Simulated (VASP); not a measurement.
**Molecular dynamics, with input and output: KCSN (part 1 of 7)**

- system: KCSN (16 atoms in the cell)
- method: Kohn-Sham DFT of a periodic cell, PBE, VASP PAW PBE potentials, recommended, no spin polarisation (VASP 6.6.1)

The structure derives from a Materials Project entry. It belongs to a series of runs on one base structure; here: dynamics from the start.

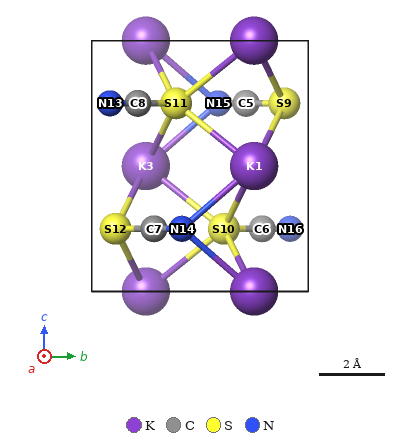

Fig. 1: The input geometry (ball-and-stick view of the cell of the calculation, along the a axis; atoms are numbered from 1 in the order of the input).

### Results in brief

```csv
quantity,value
outcome,finished
mean temperature over the second half,844 K
trajectory,"40 frames kept"
space group of the start (tolerance 0.01 Å),Pbcm (57)
electrons treated,96
potential energy (free energy of the electrons) (last step),−96.5018 eV
Fermi energy of the self-consistent step (last step),1.330 eV
pressure (without the kinetic term) (last step),1.81 GPa
final volume (last step),356.62 Å³
largest force (length of the vector) (last step),6.957 eV/Å
hardware,"1 thread of Intel Xeon (Granite Rapids), 64 GiB of memory available, shared host"
wall time,7.4 min
peak memory,0.46 GiB
```

### Notes

The k-point mesh may be coarse for a cell of this size, so the results may not be converged.

### INCAR
```
SYSTEM = KCSN
PREC = Accurate
ENCUT = 520
EDIFF = 1E-5
ISMEAR = -1
SIGMA = 0.05
LREAL = Auto
LASPH = .TRUE.
NELM = 100
ALGO = Normal
ISIF = 2
LWAVE = .FALSE.
LCHARG = .TRUE.
GGA = PE
NBANDS = 62
IBRION = 0
NSW = 40
POTIM = 1.0
TEBEG = 1400.0
TEEND = 1400.0
ISYM = 0
NELMIN = 4
RANDOM_SEED = 590156 0 0
MDALGO = 1
ANDERSEN_PROB = 0.0
```

### KPOINTS
```
Automatic mesh
0
G
  1 1 1
  0 0 0
```

### POSCAR
```
KCSN
1.0
    6.8499220000      0.0000000000      0.0000000000
    0.0000000000      6.7033410000      0.0000000000
    0.0000000000      0.0000000000      7.7665360000
K C S N
4 4 4 4
Direct
    0.8012420000      0.7500000000      0.5000000000
    0.1987580000      0.2500000000      0.0000000000
    0.1987580000      0.2500000000      0.5000000000
    0.8012420000      0.7500000000      0.0000000000
    0.2316940000      0.7127850000      0.7500000000
    0.2316940000      0.7872150000      0.2500000000
    0.7683060000      0.2872150000      0.2500000000
    0.7683060000      0.2127850000      0.7500000000
    0.3951810000      0.8896690000      0.7500000000
    0.3951810000      0.6103310000      0.2500000000
    0.6048190000      0.3896690000      0.7500000000
    0.6048190000      0.1103310000      0.2500000000
    0.8882870000      0.0837620000      0.7500000000
    0.8882870000      0.4162380000      0.2500000000
    0.1117130000      0.5837620000      0.7500000000
    0.1117130000      0.9162380000      0.2500000000
```

Run as:
```bash
cat potpaw_PBE.64/K_sv/POTCAR potpaw_PBE.64/C/POTCAR potpaw_PBE.64/S/POTCAR potpaw_PBE.64/N/POTCAR > POTCAR
mpirun -np 1 vasp_gam > vasp.out
```

### OSZICAR
```
N       E                     dE             d eps       ncg     rms          rms(c)
DAV:   1     0.102793461883E+04    0.10279E+04   -0.49513E+04   124   0.145E+03
DAV:   2     0.139925804575E+02   -0.10139E+04   -0.96169E+03   184   0.375E+02
DAV:   3    -0.991706943379E+02   -0.11316E+03   -0.11159E+03   152   0.126E+02
DAV:   4    -0.107229519564E+03   -0.80588E+01   -0.80081E+01   160   0.272E+01
DAV:   5    -0.107509843137E+03   -0.28032E+00   -0.28005E+00   208   0.567E+00    0.306E+01
DAV:   6    -0.982514133186E+02    0.92584E+01   -0.26170E+01   152   0.227E+01    0.140E+01
DAV:   7    -0.976619431744E+02    0.58947E+00   -0.51900E+00   152   0.901E+00    0.104E+01
DAV:   8    -0.975664893280E+02    0.95454E-01   -0.17321E+00   160   0.416E+00    0.510E+00
DAV:   9    -0.975412343306E+02    0.25255E-01   -0.18103E-01   160   0.211E+00    0.177E+00
DAV:  10    -0.975426248597E+02   -0.13905E-02   -0.68782E-02   136   0.850E-01    0.558E-01
DAV:  11    -0.975424950653E+02    0.12979E-03   -0.62041E-03   160   0.267E-01    0.350E-01
DAV:  12    -0.975429045622E+02   -0.40950E-03   -0.15020E-03   152   0.136E-01    0.122E-01
DAV:  13    -0.975430174990E+02   -0.11294E-03   -0.21332E-04   168   0.578E-02    0.335E-02
DAV:  14    -0.975430365180E+02   -0.19019E-04   -0.34609E-05   136   0.235E-02    0.132E-02
DAV:  15    -0.975430382904E+02   -0.17724E-05   -0.83730E-06    88   0.112E-02
      1 T=  1401. E= -.94826433E+02 F= -.97543038E+02 E0= -.97543038E+02  EK= 0.27166E+01 SP= 0.00E+00 SK= 0.00E+00
       N       E                     dE             d eps       ncg     rms          rms(c)
DAV:   1    -0.973893405420E+02    0.15370E+00   -0.10296E+01   124   0.133E+01    0.181E+00
DAV:   2    -0.974214046071E+02   -0.32064E-01   -0.42500E-01   152   0.238E+00    0.792E-01
DAV:   3    -0.974118234728E+02    0.95811E-02   -0.19526E-02   160   0.625E-01    0.497E-01
DAV:   4    -0.974086871174E+02    0.31364E-02   -0.12197E-02   152   0.441E-01    0.185E-01
DAV:   5    -0.974086622816E+02    0.24836E-04   -0.19404E-03   152   0.159E-01    0.104E-01
DAV:   6    -0.974086617384E+02    0.54319E-06   -0.10083E-04   160   0.387E-02    0.670E-02
DAV:   7    -0.974086599918E+02    0.17466E-05   -0.33577E-05   128   0.231E-02
      2 T=  1333. E= -.94824833E+02 F= -.97408660E+02 E0= -.97408660E+02  EK= 0.25838E+01 SP= 0.00E+00 SK= 0.00E+00
       N       E                     dE             d eps       ncg     rms          rms(c)
DAV:   1    -0.970491096403E+02    0.35955E+00   -0.12363E-01   136   0.329E+00    0.390E-01
DAV:   2    -0.970542335002E+02   -0.51239E-02   -0.54204E-02   144   0.924E-01    0.227E-01
DAV:   3    -0.970542185746E+02    0.14926E-04   -0.85041E-04   200   0.104E-01    0.170E-01
DAV:   4    -0.970541948135E+02    0.23761E-04   -0.10302E-04   152   0.363E-02    0.111E-01
DAV:   5    -0.970541892963E+02    0.55171E-05   -0.17717E-05   112   0.190E-02
      3 T=  1156. E= -.94812007E+02 F= -.97054189E+02 E0= -.97054189E+02  EK= 0.22422E+01 SP= 0.00E+00 SK= 0.00E+00
       N       E                     dE             d eps       ncg     rms          rms(c)
DAV:   1    -0.966884510765E+02    0.36574E+00   -0.11936E-01   130   0.310E+00    0.308E-01
DAV:   2    -0.966920492432E+02   -0.35982E-02   -0.44368E-02   144   0.818E-01    0.170E-01
DAV:   3    -0.966920477455E+02    0.14978E-05   -0.11774E-03   192   0.123E-01    0.116E-01
DAV:   4    -0.966920253635E+02    0.22382E-04   -0.16887E-04   152   0.466E-02    0.522E-02
DAV:   5    -0.966920255677E+02   -0.20423E-06   -0.35870E-05   136   0.241E-02
      4 T=   978. E= -.94795164E+02 F= -.96692026E+02 E0= -.96692026E+02  EK= 0.18969E+01 SP= 0.00E+00 SK= 0.00E+00
       N       E                     dE             d eps       ncg     rms          rms(c)
DAV:   1    -0.965740444488E+02    0.11798E+00   -0.27174E-02   144   0.231E+00    0.199E-01
DAV:   2    -0.965751076692E+02   -0.10632E-02   -0.13771E-02   136   0.483E-01    0.121E-01
DAV:   3    -0.965751089116E+02   -0.12424E-05   -0.46168E-04   184   0.772E-02    0.707E-02
DAV:   4    -0.965751021932E+02    0.67184E-05   -0.55005E-05   152   0.272E-02
      5 T=   919. E= -.94792340E+02 F= -.96575102E+02 E0= -.96575102E+02  EK= 0.17828E+01 SP= 0.00E+00 SK= 0.00E+00
       N       E                     dE             d eps       ncg     rms          rms(c)
DAV:   1    -0.967456259259E+02   -0.17052E+00   -0.40211E-03   168   0.221E+00    0.127E-01
DAV:   2    -0.967463407426E+02   -0.71482E-03   -0.73989E-03   136   0.356E-01    0.869E-02
DAV:   3    -0.967463243475E+02    0.16395E-04   -0.85586E-05   152   0.403E-02    0.618E-02
DAV:   4    -0.967463196062E+02    0.47413E-05   -0.25379E-05   120   0.176E-02
      6 T=  1001. E= -.94805966E+02 F= -.96746320E+02 E0= -.96746320E+02  EK= 0.19404E+01 SP= 0.00E+00 SK= 0.00E+00
       N       E                     dE             d eps       ncg     rms          rms(c)
DAV:   1    -0.970039755827E+02   -0.25765E+00   -0.77509E-03   170   0.259E+00    0.228E-01
DAV:   2    -0.970051998401E+02   -0.12243E-02   -0.14838E-02   152   0.500E-01    0.120E-01
DAV:   3    -0.970051885762E+02    0.11264E-04   -0.42501E-04   152   0.769E-02    0.934E-02
DAV:   4    -0.970051730038E+02    0.15572E-04   -0.72790E-05   160   0.347E-02    0.560E-02
DAV:   5    -0.970051709274E+02    0.20764E-05   -0.23749E-05   112   0.201E-02
      7 T=  1127. E= -.94819225E+02 F= -.97005171E+02 E0= -.97005171E+02  EK= 0.21859E+01 SP= 0.00E+00 SK= 0.00E+00
       N       E                     dE             d eps       ncg     rms          rms(c)
DAV:   1    -0.971392001409E+02   -0.13403E+00   -0.17338E-02   164   0.295E+00    0.408E-01
DAV:   2    -0.971415005941E+02   -0.23005E-02   -0.27263E-02   152   0.679E-01    0.164E-01
DAV:   3    -0.971414315691E+02    0.69025E-04   -0.63688E-04   144   0.102E-01    0.121E-01
DAV:   4    -0.971413955327E+02    0.36036E-04   -0.15107E-04   152   0.468E-02    0.683E-02
DAV:   5    -0.971413902892E+02    0.52435E-05   -0.26153E-05   120   0.216E-02
      8 T=  1196. E= -.94822460E+02 F= -.97141390E+02 E0= -.97141390E+02  EK= 0.23189E+01 SP= 0.00E+00 SK= 0.00E+00
       N       E                     dE             d eps       ncg     rms          rms(c)
DAV:   1    -0.970864195595E+02    0.54976E-01   -0.25479E-02   154   0.307E+00    0.344E-01
DAV:   2    -0.970893094665E+02   -0.28899E-02   -0.31519E-02   124   0.714E-01    0.222E-01
DAV:   3    -0.970892023537E+02    0.10711E-03   -0.48663E-04   184   0.869E-02    0.175E-01
DAV:   4    -0.970891298107E+02    0.72543E-04   -0.18852E-04   144   0.564E-02    0.836E-02
DAV:   5    -0.970891195694E+02    0.10241E-04   -0.43569E-05   120   0.297E-02    0.344E-02
DAV:   6    -0.970891188454E+02    0.72401E-06   -0.13261E-05    96   0.147E-02
      9 T=  1171. E= -.94818645E+02 F= -.97089119E+02 E0= -.97089119E+02  EK= 0.22705E+01 SP= 0.00E+00 SK= 0.00E+00
       N       E                     dE             d eps       ncg     rms          rms(c)
DAV:   1    -0.968946751064E+02    0.19444E+00   -0.23893E-02   132   0.294E+00    0.332E-01
DAV:   2    -0.968973002103E+02   -0.26251E-02   -0.28479E-02   136   0.655E-01    0.233E-01
DAV:   3    -0.968972258499E+02    0.74360E-04   -0.35727E-04   192   0.767E-02    0.167E-01
DAV:   4    -0.968971727828E+02    0.53067E-04   -0.86276E-05   144   0.408E-02    0.101E-01
DAV:   5    -0.968971581054E+02    0.14677E-04   -0.59950E-05   136   0.325E-02    0.428E-02
DAV:   6    -0.968971578756E+02    0.22982E-06   -0.83724E-06    88   0.134E-02
     10 T=  1075. E= -.94812811E+02 F= -.96897158E+02 E0= -.96897158E+02  EK= 0.20843E+01 SP= 0.00E+00 SK= 0.00E+00
       N       E                     dE             d eps       ncg     rms          rms(c)
DAV:   1    -0.966533408193E+02    0.24382E+00   -0.18403E-02   138   0.267E+00    0.266E-01
DAV:   2    -0.966554125843E+02   -0.20718E-02   -0.22652E-02   124   0.610E-01    0.216E-01
DAV:   3    -0.966553805519E+02    0.32032E-04   -0.35671E-04   176   0.734E-02    0.148E-01
DAV:   4    -0.966553457553E+02    0.34797E-04   -0.62814E-05   144   0.362E-02    0.100E-01
DAV:   5    -0.966553340839E+02    0.11671E-04   -0.39283E-05   128   0.277E-02    0.604E-02
DAV:   6    -0.966553331547E+02    0.92920E-06   -0.65662E-06    80   0.117E-02
     11 T=   953. E= -.94807206E+02 F= -.96655333E+02 E0= -.96655333E+02  EK= 0.18481E+01 SP= 0.00E+00 SK= 0.00E+00
       N       E                     dE             d eps       ncg     rms          rms(c)
DAV:   1    -0.964543844491E+02    0.20095E+00   -0.18220E-02   138   0.239E+00    0.271E-01
DAV:   2    -0.964559731939E+02   -0.15887E-02   -0.17683E-02   124   0.541E-01    0.147E-01
DAV:   3    -0.964559383650E+02    0.34829E-04   -0.29917E-04   176   0.679E-02    0.103E-01
DAV:   4    -0.964559145114E+02    0.23854E-04   -0.50811E-05   136   0.302E-02    0.610E-02
DAV:   5    -0.964559069935E+02    0.75179E-05   -0.22658E-05   104   0.232E-02
     12 T=   853. E= -.94802412E+02 F= -.96455907E+02 E0= -.96455907E+02  EK= 0.16535E+01 SP= 0.00E+00 SK= 0.00E+00
       N       E                     dE             d eps       ncg     rms          rms(c)
DAV:   1    -0.963783985784E+02    0.77516E-01   -0.20297E-02   154   0.215E+00    0.229E-01
DAV:   2    -0.963795835944E+02   -0.11850E-02   -0.13482E-02   124   0.460E-01    0.142E-01
DAV:   3    -0.963795477218E+02    0.35873E-04   -0.26141E-04   168   0.606E-02    0.109E-01
DAV:   4    -0.963795248470E+02    0.22875E-04   -0.54247E-05   160   0.302E-02    0.549E-02
DAV:   5    -0.963795187266E+02    0.61203E-05   -0.18869E-05   112   0.196E-02
     13 T=   815. E= -.94799438E+02 F= -.96379519E+02 E0= -.96379519E+02  EK= 0.15801E+01 SP= 0.00E+00 SK= 0.00E+00
       N       E                     dE             d eps       ncg     rms          rms(c)
DAV:   1    -0.964732438842E+02   -0.93719E-01   -0.16620E-02   154   0.219E+00    0.223E-01
DAV:   2    -0.964742169293E+02   -0.97305E-03   -0.11228E-02   124   0.420E-01    0.139E-01
DAV:   3    -0.964741796787E+02    0.37251E-04   -0.24827E-04   168   0.604E-02    0.981E-02
DAV:   4    -0.964741590357E+02    0.20643E-04   -0.42218E-05   136   0.283E-02    0.538E-02
DAV:   5    -0.964741530271E+02    0.60087E-05   -0.24663E-05   120   0.210E-02
     14 T=   863. E= -.94801008E+02 F= -.96474153E+02 E0= -.96474153E+02  EK= 0.16731E+01 SP= 0.00E+00 SK= 0.00E+00
       N       E                     dE             d eps       ncg     rms          rms(c)
DAV:   1    -0.967132046832E+02   -0.23905E+00   -0.86341E-03   154   0.240E+00    0.239E-01
DAV:   2    -0.967142864992E+02   -0.10818E-02   -0.11799E-02   124   0.433E-01    0.175E-01
DAV:   3    -0.967142516763E+02    0.34823E-04   -0.22860E-04   168   0.590E-02    0.115E-01
DAV:   4    -0.967142300175E+02    0.21659E-04   -0.51835E-05   136   0.295E-02    0.740E-02
DAV:   5    -0.967142253177E+02    0.46999E-05   -0.21535E-05   112   0.186E-02
     15 T=   983. E= -.94808803E+02 F= -.96714225E+02 E0= -.96714225E+02  EK= 0.19054E+01 SP= 0.00E+00 SK= 0.00E+00
       N       E                     dE             d eps       ncg     rms          rms(c)
DAV:   1    -0.969785217715E+02   -0.26429E+00   -0.47306E-03   164   0.270E+00    0.246E-01
DAV:   2    -0.969797166394E+02   -0.11949E-02   -0.13124E-02   124   0.469E-01    0.177E-01
DAV:   3    -0.969796976148E+02    0.19025E-04   -0.24818E-04   160   0.600E-02    0.117E-01
DAV:   4    -0.969796816602E+02    0.15955E-04   -0.51670E-05   144   0.296E-02    0.822E-02
DAV:   5    -0.969796793557E+02    0.23044E-05   -0.19895E-05   112   0.176E-02
     16 T=  1114. E= -.94819760E+02 F= -.96979679E+02 E0= -.96979679E+02  EK= 0.21599E+01 SP= 0.00E+00 SK= 0.00E+00
       N       E                     dE             d eps       ncg     rms          rms(c)
DAV:   1    -0.971054937150E+02   -0.12581E+00   -0.58593E-03   140   0.295E+00    0.250E-01
DAV:   2    -0.971070445888E+02   -0.15509E-02   -0.17526E-02   124   0.544E-01    0.173E-01
DAV:   3    -0.971070357810E+02    0.88078E-05   -0.36260E-04   168   0.736E-02    0.115E-01
DAV:   4    -0.971070204249E+02    0.15356E-04   -0.56997E-05   152   0.295E-02    0.827E-02
DAV:   5    -0.971070187907E+02    0.16342E-05   -0.22732E-05   136   0.189E-02
     17 T=  1176. E= -.94826803E+02 F= -.97107019E+02 E0= -.97107019E+02  EK= 0.22802E+01 SP= 0.00E+00 SK= 0.00E+00
       N       E                     dE             d eps       ncg     rms          rms(c)
DAV:   1    -0.969975943872E+02    0.10943E+00   -0.16863E-02   140   0.300E+00    0.336E-01
DAV:   2    -0.970000746951E+02   -0.24803E-02   -0.27501E-02   124   0.668E-01    0.215E-01
DAV:   3    -0.970000348131E+02    0.39882E-04   -0.48891E-04   192   0.879E-02    0.150E-01
DAV:   4    -0.969999991443E+02    0.35669E-04   -0.87998E-05   144   0.389E-02    0.101E-01
DAV:   5    -0.969999926661E+02    0.64782E-05   -0.37992E-05   120   0.252E-02
     18 T=  1123. E= -.94823009E+02 F= -.96999993E+02 E0= -.96999993E+02  EK= 0.21770E+01 SP= 0.00E+00 SK= 0.00E+00
       N       E                     dE             d eps       ncg     rms          rms(c)
DAV:   1    -0.967234060674E+02    0.27659E+00   -0.56461E-02   140   0.293E+00    0.448E-01
DAV:   2    -0.967263453332E+02   -0.29393E-02   -0.34202E-02   124   0.761E-01    0.243E-01
DAV:   3    -0.967262493809E+02    0.95952E-04   -0.69566E-04   168   0.104E-01    0.182E-01
DAV:   4    -0.967261957129E+02    0.53668E-04   -0.15904E-04   168   0.524E-02    0.904E-02
DAV:   5    -0.967261841635E+02    0.11549E-04   -0.36041E-05   128   0.291E-02    0.290E-02
DAV:   6    -0.967261833240E+02    0.83957E-06   -0.11911E-05    88   0.145E-02
     19 T=   989. E= -.94809407E+02 F= -.96726183E+02 E0= -.96726183E+02  EK= 0.19168E+01 SP= 0.00E+00 SK= 0.00E+00
       N       E                     dE             d eps       ncg     rms          rms(c)
DAV:   1    -0.964913887589E+02    0.23480E+00   -0.40720E-02   156   0.263E+00    0.524E-01
DAV:   2    -0.964935703092E+02   -0.21816E-02   -0.27227E-02   136   0.681E-01    0.251E-01
DAV:   3    -0.964935562533E+02    0.14056E-04   -0.68909E-04   160   0.104E-01    0.176E-01
DAV:   4    -0.964935304349E+02    0.25818E-04   -0.13298E-04   168   0.475E-02    0.924E-02
DAV:   5    -0.964935281340E+02    0.23009E-05   -0.44435E-05   136   0.293E-02
     20 T=   874. E= -.94798336E+02 F= -.96493528E+02 E0= -.96493528E+02  EK= 0.16952E+01 SP= 0.00E+00 SK= 0.00E+00
       N       E                     dE             d eps       ncg     rms          rms(c)
DAV:   1    -0.964653822022E+02    0.28148E-01   -0.13447E-02   156   0.223E+00    0.275E-01
DAV:   2    -0.964665034322E+02   -0.11212E-02   -0.12742E-02   136   0.465E-01    0.142E-01
DAV:   3    -0.964665076349E+02   -0.42026E-05   -0.30889E-04   176   0.638E-02    0.890E-02
DAV:   4    -0.964664984782E+02    0.91567E-05   -0.43893E-05   144   0.272E-02
     21 T=   859. E= -.94801091E+02 F= -.96466498E+02 E0= -.96466498E+02  EK= 0.16654E+01 SP= 0.00E+00 SK= 0.00E+00
       N       E                     dE             d eps       ncg     rms          rms(c)
DAV:   1    -0.966083813375E+02   -0.14187E+00   -0.74430E-03   156   0.227E+00    0.159E-01
DAV:   2    -0.966095723783E+02   -0.11910E-02   -0.12904E-02   132   0.469E-01    0.146E-01
DAV:   3    -0.966095351564E+02    0.37222E-04   -0.16419E-04   168   0.530E-02    0.107E-01
DAV:   4    -0.966095133562E+02    0.21800E-04   -0.83016E-05   136   0.356E-02    0.611E-02
DAV:   5    -0.966095118128E+02    0.15434E-05   -0.13700E-05    88   0.166E-02
     22 T=   927. E= -.94811408E+02 F= -.96609512E+02 E0= -.96609512E+02  EK= 0.17981E+01 SP= 0.00E+00 SK= 0.00E+00
       N       E                     dE             d eps       ncg     rms          rms(c)
DAV:   1    -0.967669825958E+02   -0.15747E+00   -0.16942E-02   156   0.249E+00    0.244E-01
DAV:   2    -0.967686720205E+02   -0.16894E-02   -0.20237E-02   140   0.591E-01    0.119E-01
DAV:   3    -0.967686063003E+02    0.65720E-04   -0.42855E-04   152   0.856E-02    0.782E-02
DAV:   4    -0.967685809843E+02    0.25316E-04   -0.11296E-04   168   0.417E-02    0.404E-02
DAV:   5    -0.967685777661E+02    0.32182E-05   -0.19911E-05   120   0.196E-02
     23 T=  1006. E= -.94817510E+02 F= -.96768578E+02 E0= -.96768578E+02  EK= 0.19511E+01 SP= 0.00E+00 SK= 0.00E+00
       N       E                     dE             d eps       ncg     rms          rms(c)
```
